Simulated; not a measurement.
Consider Nb₂BS.

Space group P6_3/mmc; the calculation finds a residual pressure of about −8 GPa at this fixed cell. The cell comes from a database of computed structures, not from a measurement.

```xyz
8
Lattice="3.3730 0.0000 0.0000 -1.6865 2.9211 0.0000 0.0000 0.0000 11.6978" Properties=species:S:1:pos:R:3 pbc="T T T"
Nb    0.0000    1.9474    1.1724
Nb    1.6865    0.9737    7.0213
Nb    1.6865    0.9737   10.5254
Nb    0.0000    1.9474    4.6765
B     0.0000    0.0000    0.0000
B     0.0000    0.0000    5.8489
S     0.0000    1.9474    8.7733
S     1.6865    0.9737    2.9244
```

These are results of DFT PBEsol, scalar-relativistic, plane waves, PAW, not measurements.

### What makes up the frontier states of this crystal?

The calculation finds no gap at the Fermi level (semilocal functionals can close small gaps). The states at the Fermi level: Nb 4d (85 %) by Löwdin projection on a minimal orbital set; in space Nb about 70 %, S about 15 % and B about 15 %.

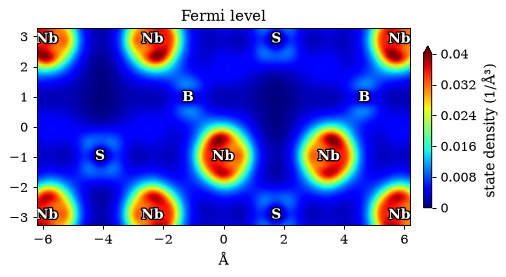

Computed densities of these states (window −0.25 to +0.25 eV about the Fermi level) on the (110) plane of the conventional cell.

In a PAW calculation such maps are meaningful between the atoms, not at the nuclei.

Run times: of two timed runs behind this (inputs of 8 atoms), the shorter needed 3.7 s of wall time and the longer 32 s, on 2 threads of Arm Neoverse V1. Launch command: `dft run input.yaml --threads 2 --pin off --max-ram 4096MiB --backend cpu --events-out ev --progress --plain --runs-dir out`. The hosts were shared with other jobs. The program was a development build.
